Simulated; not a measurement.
# Run report: Ti₁₂Cl, single-point calculation (part 1 of 4)

The run: single-point calculation of Ti₁₂Cl (slab, 13 atoms in the cell). Method and program: DFT PBE, scalar-relativistic, plane waves, PAW, PAW set soft_1, spin-polarised.

The structure derives from a Materials Project entry. Figures and captions count atoms from 1; the log counts them from 0 in places.

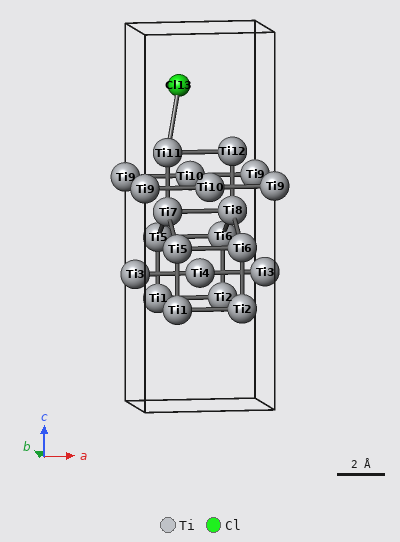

**Figure 1.** The structure as given in the input (ball-and-stick view of the cell of the calculation, with the vacuum cut short, seen slightly off an axis; atoms are numbered from 1 in the order of the input). An atom can appear more than once, as a periodic image.

Input
```yaml
crystal:
  lattice:
    - [5.6639455704, 0.0, 0.0]
    - [0.0, 4.5793473399, 0.0]
    - [0.0, 0.0, 23.550693191]
  atoms:
    - { symbol: Ti, position: [0.25, 0.0, 0.1698463806] }
    - { symbol: Ti, position: [0.75, 0.0, 0.1698463806] }
    - { symbol: Ti, position: [0.0, 0.5, 0.2259782193] }
    - { symbol: Ti, position: [0.5, 0.5, 0.2259782193] }
    - { symbol: Ti, position: [0.25, 0.0, 0.2821100579] }
    - { symbol: Ti, position: [0.75, 0.0, 0.2821100579] }
    - { symbol: Ti, position: [0.25, 0.5, 0.3394879827] }
    - { symbol: Ti, position: [0.75, 0.5, 0.3394879827] }
    - { symbol: Ti, position: [0.0, 0.0, 0.3940140061] }
    - { symbol: Ti, position: [0.5, 0.0, 0.3940140061] }
    - { symbol: Ti, position: [0.25, 0.5, 0.4479992629] }
    - { symbol: Ti, position: [0.75, 0.5, 0.4479992629] }
    - { symbol: Cl, position: [0.375, 0.75, 0.5656178815], spin: 1.0 }
basis:
  ecutwfc: 420
kpoints:
  mp_grid: { grid: [5, 6, 1] }
hamiltonian:
  xc: pbe
  pseudopotentials: { kind: paw, paw: { folder: soft_1 } }
scf:
  occupations: { method: gaussian, width: 0.1 }
output:
  forces: true
  eigenvalues: true
  populations: true
magnetization:
  spin_polarized: true
efield:
  axis: 3
  dipole_correction: true
  ramp_width: 0.04
```

Hardware: 2 threads of AMD EPYC (Zen 5), 32 GiB of memory available, shared host.

Launch command:
```bash
dft run input.yaml --threads 2 --pin off --max-ram 6144MiB --backend cpu --events-out ev --progress --plain --runs-dir out
```

Log
```
Engine: dft, x86_64-unknown-linux-gnu
Pseudopotentials: kind: paw
Pseudopotential: Ti, paw, valence charge 12, recommended cutoff 420 eV (normal), [file]
Pseudopotential: Cl, paw, valence charge 7, recommended cutoff 420 eV (normal), [file]
Functional definition: PBE
  parameter kappa = 0.804
  parameter beta = 0.06672455060314922
  exchange = pbe_x(kappa = kappa, mu = beta*pi^2/3)
  correlation = pbe_c(beta = beta)
Crystal: 13 atoms, lattice volume = 610.838 Å³
Basis set: ecut = 420 eV, 11971 PW (Γ), exchange–correlation on 80×64×320 points (8 copies of the dense FFT grid, shifted against one another)
Bands: 92, of which v1, the nominal top of the filled ones, is band 76 counted from 1 (75 counted from 0)
Symmetry: 1 space group operations
k-points: 16 of 30 (time reversal used)
Non-local potential: Ti, projectors of the file, l = 0: 3, l = 1: 2, l = 2: 3, l = 3: 1
Non-local potential: Cl, projectors of the file, l = 0: 2, l = 1: 2, l = 2: 1
PAW form: soft (Blöchl's): semilocal exchange-correlation on the pseudo side does not see the compensation charge
PAW one-centre angular grid: Ti, 590 points (default); XC on 64 Gauss nodes
PAW one-centre angular grid: Cl, 110 points (default); XC on 64 Gauss nodes
Initial density: superposition of atomic densities (neutral atoms: chi_scale 0, normalization atom)
Starting moments: Σ|m| = 1 μB on 1 of 13 sites
Initial wavefunctions: pseudopotential atomic-orbital guess
Functional: x = pbe(κ = 0.804, μ = 0.2195149727645171), c = pbe(β = 0.06672455060314922)
```

The PBE single point behind this (13 atoms in its input) took 4.4 min of wall time on 2 threads of AMD EPYC 9R45 (Zen 5). The machine was shared with other jobs. The program was a development build.
